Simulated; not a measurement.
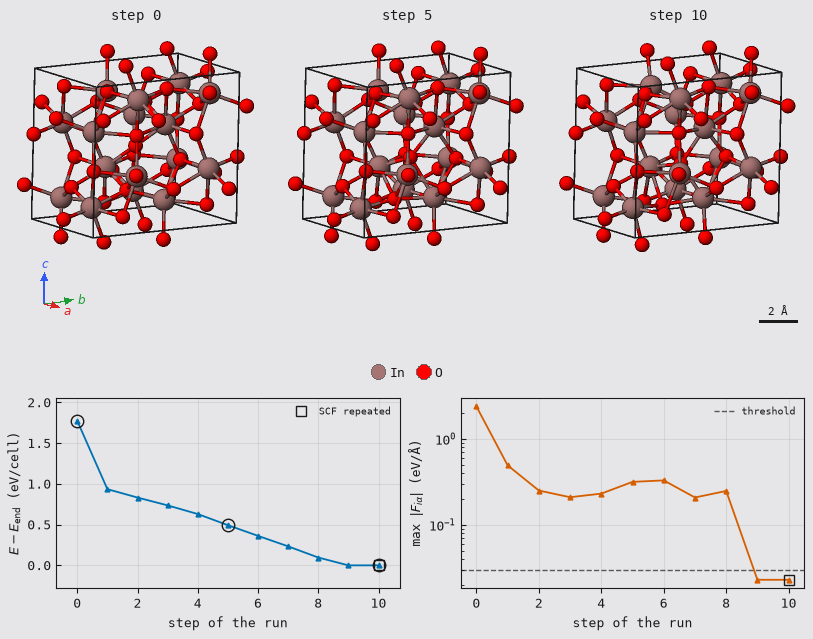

Frames of a relaxation of a defect cell of composition In₁₆O₂₅ (cell charge −2), marked on the history of the run. Style: ball-and-stick. Shown: the cell of the calculation (origin shifted), slightly off an axis.

The calculation used DFT PBE, scalar-relativistic, plane waves, PAW. (plane-wave cutoff 420 eV; k-point mesh 2 × 2 × 2; occupations gaussian; smearing width 0.02 eV; mesh shifted by (0.5, 0.5, 0.5); no spin polarisation; atoms relaxed in a fixed cell; force threshold 0.03 eV/Å; at most 40 steps)

### Describe the path.

An O atom moves most: 1.20 Å roughly along [1 0 −1]. By element the largest moves are O 1.20 Å, In 0.31 Å. The cell doesn't change. Some distances before and after: In–O 3.748 → 2.291 Å, In–O 2.311 → 3.502 Å, In–O 3.259 → 2.218 Å, In–O 3.242 → 2.222 Å. New near contacts form: In–O (3.24 → 2.22 Å), In–O (3.26 → 2.22 Å), In–O (3.75 → 2.29 Å). Near contacts open: In–O (2.31 → 3.50 Å). Among the angles between lasting bonds that change: In–O–In 179.2° → 121.4°, O–In–O 84.2° → 115.7°, O–In–O 98.9° → 126.7°. The energy falls by 1.774 eV per cell of the calculation in 9 accepted moves (10 points after the start). Largest force component: 2.4 eV/Å at the start, 0.023 eV/Å at the end. 1 step only repeated the SCF at the same geometry. The run took 3.7 min on 8 threads of Arm Neoverse V1, on a shared host, peak memory 2.5 GiB. From step 0 to 5: an O atom moves most (0.82 Å), energy −1.281 eV per cell of the calculation. From step 5 to 10: an O atom moves most (0.76 Å), energy −0.493 eV per cell of the calculation.

| step | E − E(0), meV/atom | largest force component, eV/Å | note |
| --- | --- | --- | --- |
| 0 | 0.00 | 2.3886 |  |
| 1 | -20.45 | 0.4935 |  |
| 2 | -22.96 | 0.2515 |  |
| 3 | -25.31 | 0.2102 |  |
| 4 | -27.90 | 0.2316 |  |
| 5 | -31.23 | 0.3172 |  |
| 6 | -34.43 | 0.3299 |  |
| 7 | -37.58 | 0.2087 |  |
| 8 | -40.92 | 0.2487 |  |
| 9 | -43.26 | 0.0231 |  |
| 10 | -43.26 | 0.0231 | same geometry, SCF repeated |

Limits of the set-up: the periodic images lie only 8.1 Å apart, so the values are limited by the cell's size; the cell is charged, on a uniform background, and energies carry no finite-size correction.
